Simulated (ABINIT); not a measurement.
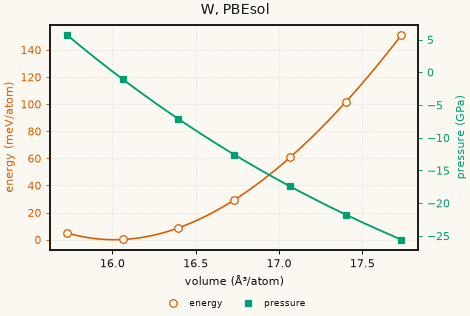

Plotted: energy and pressure against volume for W, space group Fm-3m (No. 225).

Cell as given: a = 2.871 Å, b = 2.871 Å, c = 2.871 Å, α = 60.00°, β = 60.00°, γ = 60.00°; 1 atom.

Method: plane-wave DFT, no spin polarisation; energies at scaled volumes of the given cell, shape and fractions fixed, counted from the fit's minimum, third-order Birch-Murnaghan fit (ABINIT 10.8.3). Level: PBEsol.

k mesh 11×11×11; occupations Fermi–Dirac; smearing width 0.05 eV; potentials PseudoDojo NC SR PBEsol v0.4.1 standard; wave cutoff 1007 eV.

The numbers behind the figure:

| volume (Å³/atom) | energy (meV/atom) | pressure (GPa) |
| --- | --- | --- |
| 15.73 | 5 | 5.70 |
| 16.06 | 0 | −1.07 |
| 16.40 | 9 | −7.15 |
| 16.73 | 29 | −12.59 |
| 17.07 | 61 | −17.44 |
| 17.40 | 102 | −21.76 |
| 17.73 | 151 | −25.60 |

Caveats: pressures at fixed basis lie under the slope of the energies.

The PBEsol equation of state behind this took 88 s (wall time) on one thread of Arm Neoverse V2. The command was `abinit run.abi > log 2>&1`. The host was shared, so the time is rough.
